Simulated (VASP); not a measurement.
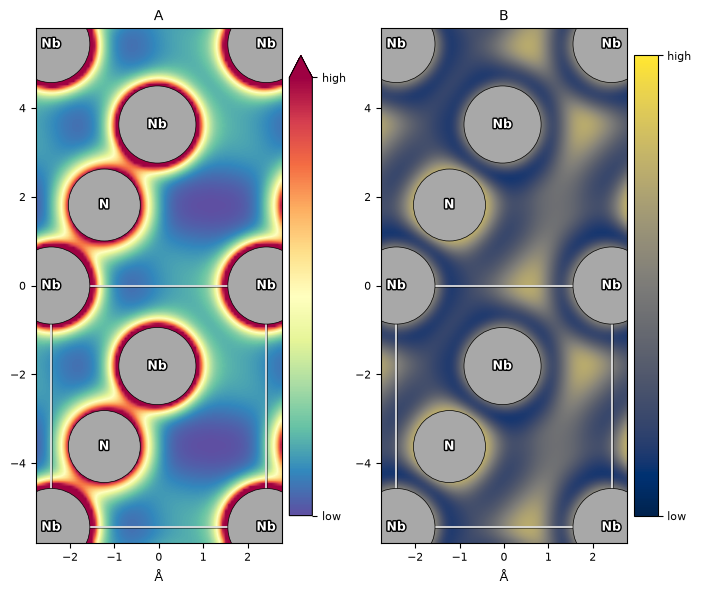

Nb₂N: 2 fields on the (110) plane of the conventional cell, with unlabelled colour scales. Grey discs cover the atomic cores.

Space group P-3m1; a structure from a database of computed crystals, not necessarily the ambient phase.

Theory: Kohn-Sham DFT of a periodic cell, PBE, VASP PAW PBE potentials, recommended in VASP 6.6.1.

Q: The panels show electron localisation function and valence pseudo-density in some order. Assign them.

A: Panel A: valence pseudo-density. Panel B: electron localisation function. From the grid: Nb–N (2.17 Å): ρ is about 0.6 e/Å³ halfway; the ELF peaks at about 0.80 in the valence shell of N, 0.6 Å from its nucleus, and drops to about 0.20 between the two atoms (no localised pair shows between them). Nb–Nb (3.00 Å): the density is about 0.25 e/Å³ at the midpoint; the ELF is about 0.20 at the midpoint: no shared electron pair shows on this line.

Time and hardware: the PBE single point behind this (3 atoms in its input) took 4.1 min of wall time on one MPI rank of Intel Xeon 6975P-C (Granite Rapids). Launch command: `mpirun -np 1 vasp_std > vasp.out`. The host was shared, so the time is rough.
